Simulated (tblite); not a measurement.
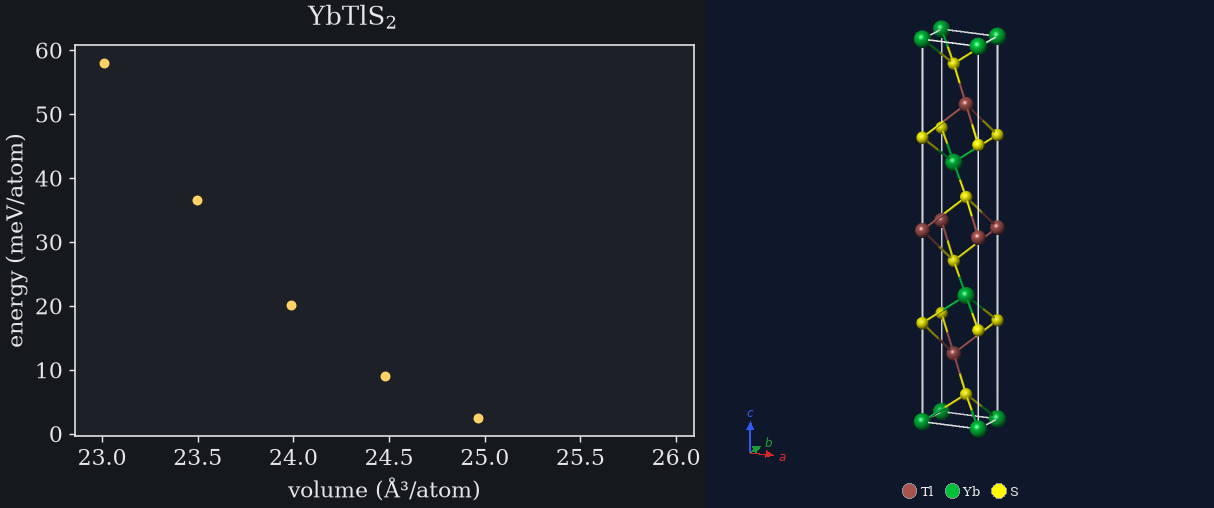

The figure shows the energy against volume for YbTlS₂, space group R-3m (No. 166). The conventional cell is drawn beside the plot.

Cell as given: a = 7.154 Å, b = 7.154 Å, c = 7.154 Å, α = 33.23°, β = 33.23°, γ = 33.23°; 4 atoms.

Method: tight-binding or semiempirical theory, collinear spins; energies at scaled volumes of the given cell, shape and fractions fixed, counted from the fit's minimum, third-order Birch-Murnaghan fit (tblite 0.8.0). Level: GFN1-xTB, collinear spin, no spin-orbit coupling.

| setting | value |
| --- | --- |
| k mesh | 1×1×1 |
| occupations | Fermi–Dirac |
| smearing width | 0.05 eV |
| potentials | the method's own minimal valence basis |
| fixed cell moment | 0.25 μB |
| program settings | supercell 2,2,2 |

The points at volume 25.46 Å³/atom and 25.95 Å³/atom are left out of the plot. What values does the calculation give there?

```tsv
volume (Å³/atom)	energy (meV/atom)
25.46	0.03
25.95	1.46
```

Note: gamma point supercell; lanthanide f in core; settings unsound, not the property of this crystal; spin-orbit coupling left out, heavy elements; the atomic fractions, and in a volume scan the shape, are frozen while scaling, which makes layered, chain and framework solids too stiff.

Run times: 8 timed runs behind this took 11 to 89 s of wall time each (median 13 s), on one thread of AMD EPYC (Zen 3). The hosts were shared with other jobs.
